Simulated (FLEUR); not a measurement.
## Energy of LuN along an even scaling of the cell

System: LuN (2 atoms in the cell).
Method: Kohn-Sham DFT of a periodic cell, PBE, all-electron, no spin polarisation (FLEUR MaX-R8.1 (later development tree)).

The 7 runs differ only in the geometry, by an even scaling of the cell at fixed fractional positions. The structure derives from an entry of the Crystallography Open Database.

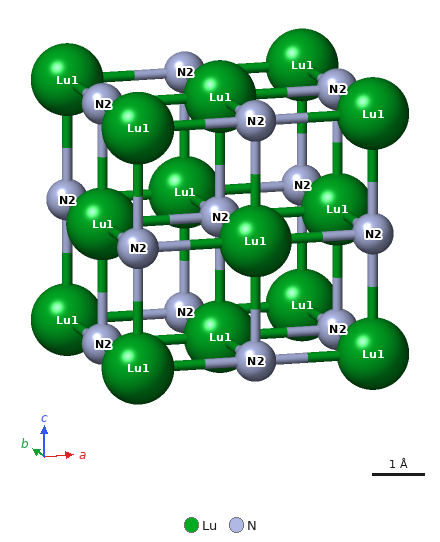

Figure 1. The structure of run 4 (ball-and-stick view of the cell 4 times as large as that of the calculation, set on its symmetry axes, seen slightly off an axis; atoms are numbered from 1 in the order of the input). An atom can appear more than once, as a periodic image.

### Input of run 4
```
<?xml version="1.0" encoding="UTF-8" standalone="no"?>
<fleurInput fleurInputVersion="0.39">
   <comment>
      LuN                                                                                                 
   </comment>
   <calculationSetup>
      <cutoffs Kmax="4.65" Gmax="14.4" GmaxXC="14.4" numbands="0"/>
      <scfLoop itmax="60" minDistance="0.00001" maxIterBroyd="15" imix="Anderson" alpha="0.05" precondParam="0.0" spinf="2.0" sdNocoIR="T"/>
      <coreElectrons ctail="T" frcor="F" kcrel="0" coretail_lmax="0"/>
      <xcFunctional name="pbe" relativisticCorrections="F"/>
      <magnetism jspins="1"/>
      <soc l_soc="F" theta="0.0" phi="0.0" spav="F"/>
      <expertModes spex="0" secvar="F"/>
      <geometryOptimization l_f="T" forcealpha="1.0" forcemix="BFGS" epsdisp="0.0005" epsforce="0.0002"/>
      <ldaU l_linMix="F" mixParam="0.05" spinf="1.0"/>
   </calculationSetup>
   <cell>
      <bzIntegration valenceElectrons="30.0" mode="hist" fermiSmearingEnergy="0.00183747">
         <kPointListSelection listName="default-1"/>
         <!-- k-points included here -->
         <xi:include xmlns:xi="http://www.w3.org/2001/XInclude" href="kpts.xml"> </xi:include>
      </bzIntegration>
      <!-- symmetry operations included here -->
      <xi:include xmlns:xi="http://www.w3.org/2001/XInclude" href="sym.xml"> </xi:include>
      <bulkLattice scale="1.0">
         <bravaisMatrix>
            <row-1>    0.0000000000000000     4.5032173549217998     4.5032173549217998</row-1>
            <row-2>    4.5032173549217998     0.0000000000000000     4.5032173549217998</row-2>
            <row-3>    4.5032173549217998     4.5032173549217998     0.0000000000000000</row-3>
         </bravaisMatrix>
      </bulkLattice>
   </cell>
   <atomSpecies>
      <species name="Lutetium (Lu)" element="Lu" atomicNumber="71">
         <mtSphere radius="2.5" gridPoints="853" logIncrement="0.016"/>
         <atomicCutoffs lmax="10" lnonsphr="10"/>
         <electronConfig flipSpins="F">
            <coreConfig>(1s1/2) (2s1/2) (2p1/2) (2p3/2) (3s1/2) (3p1/2) (3p3/2) (4s1/2) (3d3/2) (3d5/2) (4p1/2) (4p3/2) (4d3/2) (4d5/2)</coreConfig>
            <valenceConfig>(5s1/2) (5p1/2) (5p3/2) (6s1/2) (4f5/2) (4f7/2) (5d3/2) (5d5/2)</valenceConfig>
            <stateOccupation state="(5d3/2)" spinUp="0.200000" spinDown="0.200000"/>
            <stateOccupation state="(5d5/2)" spinUp="0.300000" spinDown="0.300000"/>
         </electronConfig>
         <energyParameters s="6" p="6" d="5" f="4"/>
         <lo type="SCLO" l="0" n="5" eDeriv="0"/>
         <lo type="SCLO" l="1" n="5" eDeriv="0"/>
         <lo type="SCLO" l="2" n="5" eDeriv="2"/>
         <lo type="SCLO" l="3" n="4" eDeriv="2"/>
      </species>
      <species name="Nitrogen (N)" element="N" atomicNumber="7">
         <mtSphere radius="1.55" gridPoints="527" logIncrement="0.02"/>
         <atomicCutoffs lmax="8" lnonsphr="8"/>
         <electronConfig flipSpins="F">
            <coreConfig>(1s1/2)</coreConfig>
            <valenceConfig>(2s1/2) (2p1/2) (2p3/2)</valenceConfig>
            <stateOccupation state="(2p1/2)" spinUp="0.500000" spinDown="0.500000"/>
            <stateOccupation state="(2p3/2)" spinUp="1.000000" spinDown="1.000000"/>
         </electronConfig>
         <energyParameters s="2" p="2" d="3" f="4"/>
         <lo type="SCLO" l="0" n="2" eDeriv="2"/>
         <lo type="SCLO" l="1" n="2" eDeriv="2"/>
         <lo type="SCLO" l="2" n="3" eDeriv="2"/>
      </species>
   </atomSpecies>
   <atomGroups>
      <atomGroup species="Lutetium (Lu)">
         <relPos label="                   1">.0000000000 .0000000000 .0000000000</relPos>
         <force calculate="T" relaxXYZ="TTT"/>
      </atomGroup>
      <atomGroup species="Nitrogen (N)">
         <relPos label="                   2">1.000/2.000 1.000/2.000 1.000/2.000</relPos>
         <force calculate="T" relaxXYZ="TTT"/>
      </atomGroup>
   </atomGroups>
   <output dos="F" band="F" slice="F">
      <checks vchk="F" cdinf="F"/>
      <bandDOS minEnergy="-.5*Htr" maxEnergy="0.5*Htr" sigma="0.015" storeEVData="T"/>
      <vacuumDOS vacdos="F" integ="F" star="F" nstars="0" locx1="0.0" locy1="0.0" locx2="0.0" locy2="0.0" nstm="0" tworkf="0.0"/>
      <unfoldingBand unfoldBand="F" supercellX="1" supercellY="1" supercellZ="1"/>
      <plotting iplot="0" polar="F">
         <plot TwoD="T" vec1="  1.0  0.0  0.0" vec2="  0.0  1.0  0.0" vec3="  0.0  0.0  1.0" zero="  0.0  0.0  0.0" file="plot"/>
      </plotting>
      <chargeDensitySlicing numkpt="0" minEigenval="0.0" maxEigenval="0.0" nnne="0" pallst="F"/>
      <specialOutput eonly="F"/>
      <moessbauerParams electricFieldGradient="T" isomerShift="T" coreHyperfine="T" valenceHyperfine="T"/>
      <magneticCircularDichroism mcd="F" energyLo="-10.0" energyUp="0.0"/>
   </output>
  <!-- We include the file relax.xml here to enable relaxations (see documentation) -->
  <xi:include xmlns:xi="http://www.w3.org/2001/XInclude" href="relax.xml"> <xi:fallback/> </xi:include>
</fleurInput>
```

Command:
```bash
inpgen -f crystal.txt -profile fastHighL; fleur_MPI
```

Run 2 has the same physical settings and fractional positions; its lattice vectors (Å) are:
```
   0.000000    2.350793    2.350793
   2.350793    0.000000    2.350793
   2.350793    2.350793    0.000000
```

### Results, with one run withheld

```csv
run,volume per atom (Å³),"free energy per atom, from the lowest run given (meV)",gap on the mesh (eV)
1,12.720,26.27,0.00
2,12.991,?,?
3,13.262,2.27,0.00
4,13.532,0.00,0.00
5,13.803,3.39,0.00
6,14.074,12.03,0.04
7,14.344,25.30,0.10
```

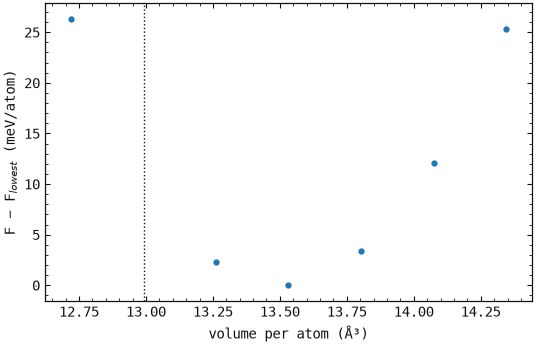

Figure 2. Free energy per atom of the runs given; the dotted line marks run 2.

Estimate the energy of run 2 from the others.

A cubic polynomial in V^(−2/3) (the Birch–Murnaghan form), fitted to the 6 runs given, misses them by at most 0.02 meV per atom. With x = V^(−2/3) − 0.17547 Å⁻², it reads F = 0.3716 − 928.48 x + 5.1895e+05 x² − 4.4297e+05 x³ (meV per atom). At run 2 it gives 10.82 meV per atom, and the run itself gives 10.72. The fit has its minimum at 13.501 Å³ per atom, where V d²F/dV² gives 170 GPa: the bulk modulus at this level, since symmetry fixes the shape and the positions. The gap on the mesh lies between 0.00 eV (run 1) and 0.10 eV (run 7); run 2 has 0.00 eV. These are gaps of this functional on this mesh, which can miss the band edges; they aren't the measured gap.

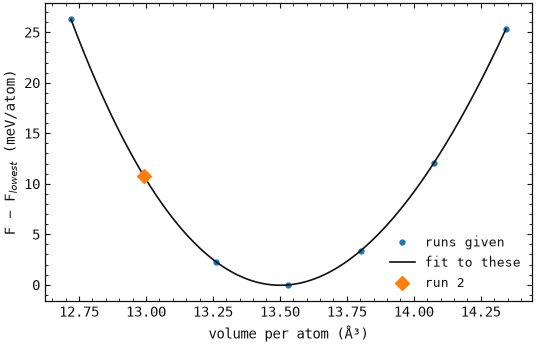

Figure 3. The fit and the withheld run.

### Output (run 2)
```
Welcome to FLEUR        (www.flapw.de)
      MaX-Release 8.1          (www.max-centre.eu)

 ========== k-point set info ==========
 Selected k-point list: default-1
 k-point list type: mesh
 10 x 10 x 10
 Number of k points: 47

 ------------Calculation Setup---------------------------
 Number of MPI-tasks      :            1
 Number of PE/node        :            1
 Number of OMP-threads    :            1
 Most efficient MPI parallelization for:
           1          47
 Additional eigenvalue parallelization possible
 Number of basis functions:          363
 Approximate size of matrices (H+S) per k-point:         0.002 GB
 --------------------------------------------------------

 Iteration:     1   Distance:      27.25926629 me/bohr^3

 Iteration:     2   Distance:      22.41227058 me/bohr^3

 Iteration:     3   Distance:       8.49234446 me/bohr^3

 Iteration:     4   Distance:       6.68520751 me/bohr^3

 Iteration:     5   Distance:       5.54892057 me/bohr^3

 Iteration:     6   Distance:       0.76593447 me/bohr^3

 Iteration:     7   Distance:       0.48998568 me/bohr^3

 Iteration:     8   Distance:       0.12939978 me/bohr^3

 Iteration:     9   Distance:       0.10286330 me/bohr^3

 Iteration:    10   Distance:       0.03415993 me/bohr^3

 Iteration:    11   Distance:       0.01970782 me/bohr^3

 Iteration:    12   Distance:       0.00335562 me/bohr^3

 Iteration:    13   Distance:       0.00065832 me/bohr^3

 Iteration:    14   Distance:       0.00015763 me/bohr^3

 Iteration:    15   Distance:       0.00000511 me/bohr^3

 ********************************************************************
 Run finished successfully
 Stop message:
   all done
 ********************************************************************
```

Wall times with 2 atoms in the input: PBE equation of state (6 runs), 24 to 30 s each; PBE single point, 47 s. They ran on one thread of Intel Xeon 6975P-C (Granite Rapids). Each time covers all that its run computed. The hosts were shared with other jobs.
